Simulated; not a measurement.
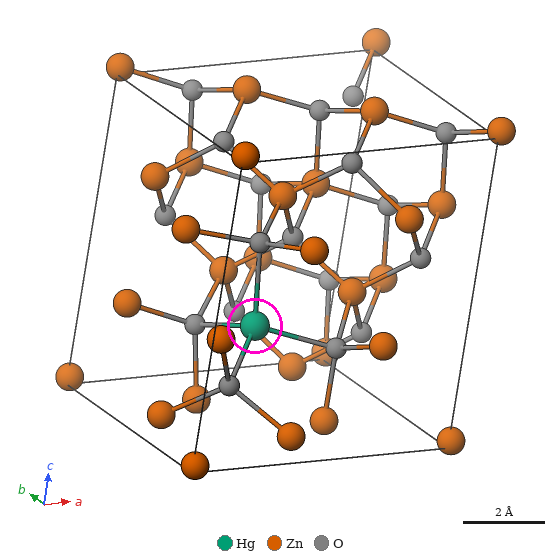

Crystal structure, ball-and-stick style, seen from a general direction. The edges of the supercell are marked. The host is ZnO, in a cell of 36 sites, and the cell is neutral. A ring marks the defect's site.

What kind of defect was put in?

Mercury on a zinc site (a substitutional impurity). It is bonded to four O in a tetrahedral arrangement at about 2.2 Å.

The atoms were relaxed in the host's cell with DFT PBE, scalar-relativistic, plane waves, PAW.

The PBE relaxation behind this (36 atoms in its input) needed 35 s on 8 threads of Arm Neoverse V1, with a peak memory of 1.3 GiB. The machine was shared, so the time is rough. The program was a development build.
